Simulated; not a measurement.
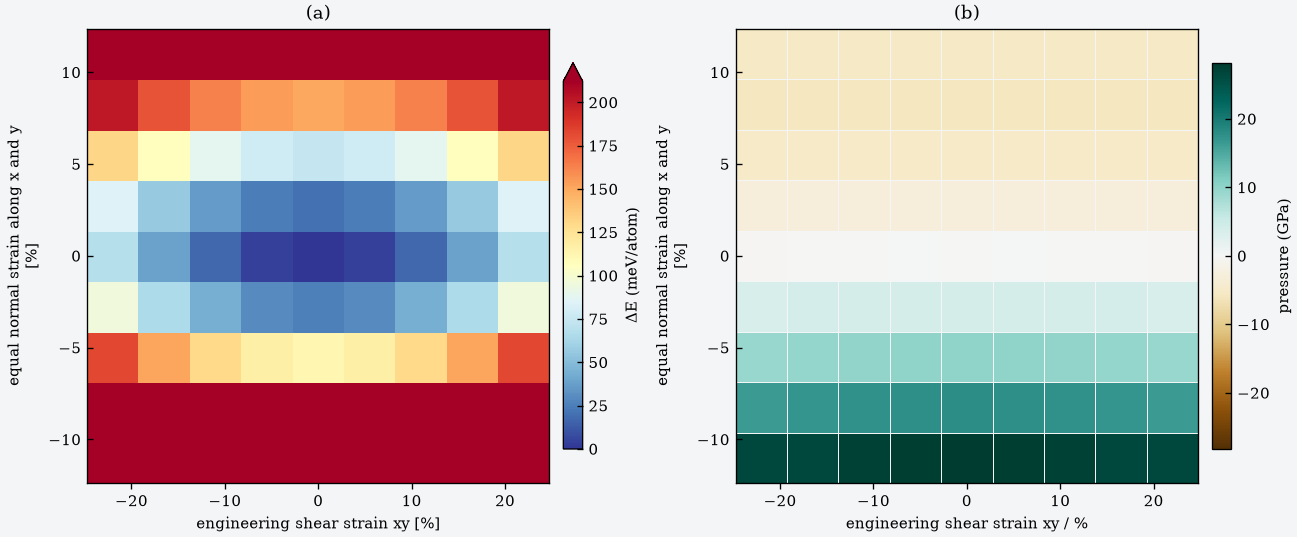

PbSe (Fm-3m, No. 225; 2 atoms in the cell). The energy is mapped over two homogeneous strains (x, y and z along the cube axes). Coordinates scanned: (1) engineering shear strain xy; (2) equal normal strain along x and y. Nothing is relaxed (symmetry fixes all fractional coordinates). The grid has 9 × 9 points; 45 points were computed and 36 follow by symmetry. Points are written as (first, second). Energies are in meV/atom, from the lowest grid point. 17 points of the grid have a gap on the k-mesh. The D3 coefficients switch with the coordination numbers inside this range, which puts artificial structure into the map. Computed with an electronic-structure code, DFT LDA+D3(BJ), scalar-relativistic, plane waves, PAW. Settings: cutoff 420 eV, k-mesh 10×10×10, gaussian smearing 0.03 eV, no spin polarisation.

Panel (a) is the energy and panel (b) the computed pressure on the same grid.

In the figure: one coloured cell a grid point, one colour for all values above the top of the scale.

Question: How does the pressure vary over the map, and what is it at the lowest grid point?

Answer: It runs from −5.9 GPa at (−22.0 %, 8.25 %) to 28.2 GPa at (0.0 %, −11.00 %). At the lowest grid point, (0.0 %, 0.00 %), it is 0.0 GPa.

| second ↓, first → | −22.0 | −16.5 | −11.0 | −5.5 | 0.0 | 5.5 | 11.0 | 16.5 | 22.0 |
| --- | --- | --- | --- | --- | --- | --- | --- | --- | --- |
| 11.00 | −5.5 | −5.5 | −5.5 | −5.4 | −5.4 | −5.4 | −5.5 | −5.5 | −5.5 |
| 8.25 | −5.9 | −5.9 | −5.9 | −5.9 | −5.9 | −5.9 | −5.9 | −5.9 | −5.9 |
| 5.50 | −5.1 | −5.0 | −5.0 | −5.0 | −5.0 | −5.0 | −5.0 | −5.0 | −5.1 |
| 2.75 | −3.1 | −3.0 | −3.0 | −3.0 | −2.9 | −3.0 | −3.0 | −3.0 | −3.1 |
| 0.00 | −0.3 | −0.1 | 0.0 | 0.0 | 0.0 | 0.0 | 0.0 | −0.1 | −0.3 |
| −2.75 | 3.7 | 3.9 | 4.1 | 4.2 | 4.2 | 4.2 | 4.1 | 3.9 | 3.7 |
| −5.50 | 9.3 | 9.6 | 9.8 | 10.0 | 10.0 | 10.0 | 9.8 | 9.6 | 9.3 |
| −8.25 | 16.3 | 17.1 | 17.5 | 17.7 | 17.9 | 17.7 | 17.5 | 17.1 | 16.3 |
| −11.00 | 26.4 | 26.6 | 27.5 | 27.9 | 28.2 | 27.9 | 27.5 | 26.6 | 26.4 |

Cost: the run behind this (2 atoms in its input) took 1.9 min of wall time on one thread of AMD EPYC 9R45 (Zen 5). Launch command: `dft run input.yaml --threads 1 --pin off --max-ram 2048MiB --backend cpu --events-out ev --progress --plain --runs-dir out`. The host was shared, so the time is rough. The program was a development build.
